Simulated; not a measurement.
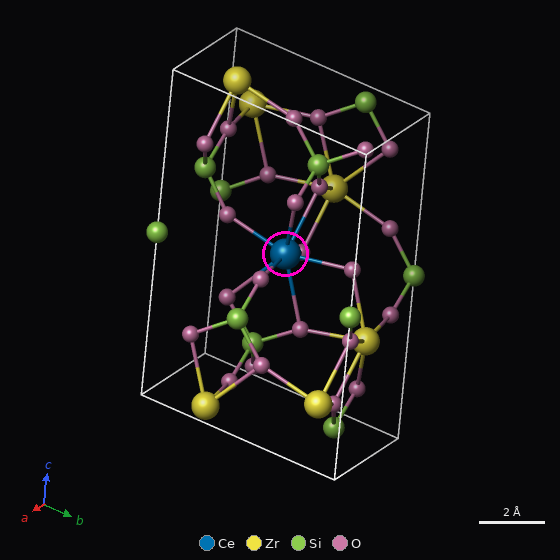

A ball-and-stick rendering, viewed slightly off an axis. One supercell is framed, with atoms on its boundary repeated. The host is ZrSiO₄, in a cell of 36 sites, and the cell is neutral. A ring marks the defect's site.

How does this supercell depart from the perfect host?

Answer. Cerium on a zirconium site (a substitutional impurity). It is bonded to eight O at about 2.2 to 2.4 Å. Not all metal-metal contacts are counted.

The atoms were relaxed in the host's cell with DFT PBE+U, scalar-relativistic, plane waves, PAW.

The PBE+U relaxation behind this (36 atoms in its input) needed 23 s of wall time on 8 threads of Arm Neoverse V1, with a peak memory of 1.6 GiB. The machine was shared, and the program was a development build.
